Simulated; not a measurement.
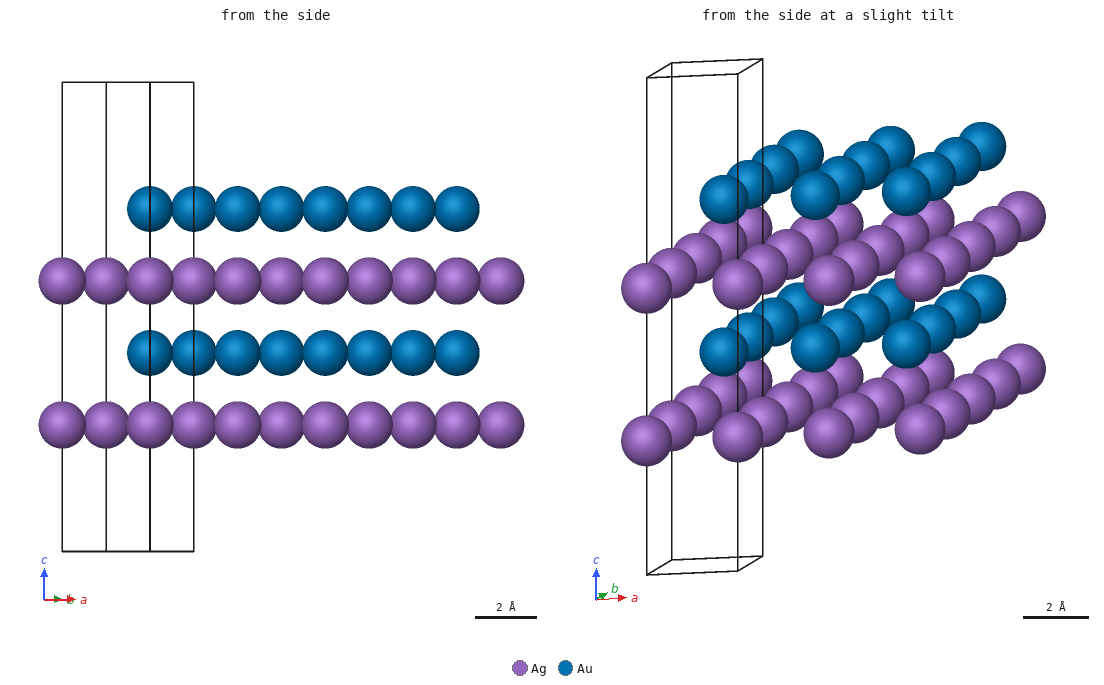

A spheres-only picture of a periodic slab, seen from the side and from the side at a slight tilt. The surface normal points up in side views; the box is the simulation cell. 3×4 cells are drawn in the plane, with atoms at the edges repeated.

The cell holds 2 Ag, 2 Au.

How is each face terminated?

Answer. The top face ends in Au, the bottom face in Ag. The faces differ, so the slab can carry a dipole.

What is the thickness of the slab?

Answer. About 7 Å from the lowest to the highest atom, with about 8 Å of vacuum to the next image.

Give the sequence of planes from the top.

Answer. Four planes: Au / Ag / Au / Ag.

The cell started as a structure listed in the Materials Project. The crystal was then opened or pressed together across a cut. A calculation with the program used it as input.

The r2SCAN single point behind this (4 atoms in its input) took 2.1 min of wall time on 2 threads of Arm Neoverse V2, with a peak memory of 1.6 GiB. The host was shared, and the program was a development build.
